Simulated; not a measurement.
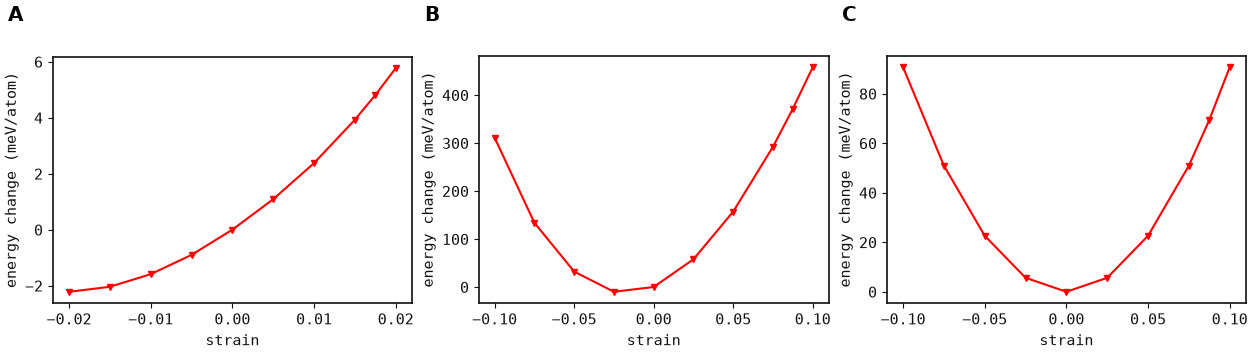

Each panel shows the energy change against strain for one of these solids: Al, Fm-3m (No. 225), 16.6 Å³/atom, strain pattern [0, 1, 0, 0, 0, 0]; Ru, P6_3/mmc (No. 194), 13.3 Å³/atom, strain pattern [0, 0, 0, 0, 0, 1]; Ta, Fm-3m (No. 225), 18.8 Å³/atom, strain pattern [1, 1, 0, 0, 0, 0].

Method: homogeneous strain of a crystal along one Voigt pattern with engineering shear, fractional coordinates fixed, by plane-wave density functional theory with PAW datasets, free energies less that of the undisturbed cell, pressure positive in compression; scalar-relativistic. Level: PBEsol, no spin polarisation.

**Which panel belongs to which solid?**

A is Al (energy change from −2.22 meV/atom to 5.77 meV/atom); B is Ta (energy change from −10 meV/atom to 458 meV/atom); C is Ru (energy change from 0.00 meV/atom to 90.71 meV/atom).

For Al, limits of the calculation: reference crystal is not relaxed.

For Ta, limits of the calculation: reference crystal is not relaxed.

Time and hardware: 26 of the runs behind this (PBEsol single point) took 2.6 to 77 s of wall time each (median 6.2 s), on 1 to 2 threads of various AMD EPYC and Arm Neoverse processors. The hosts were shared, so the times are rough. The program was a development build.
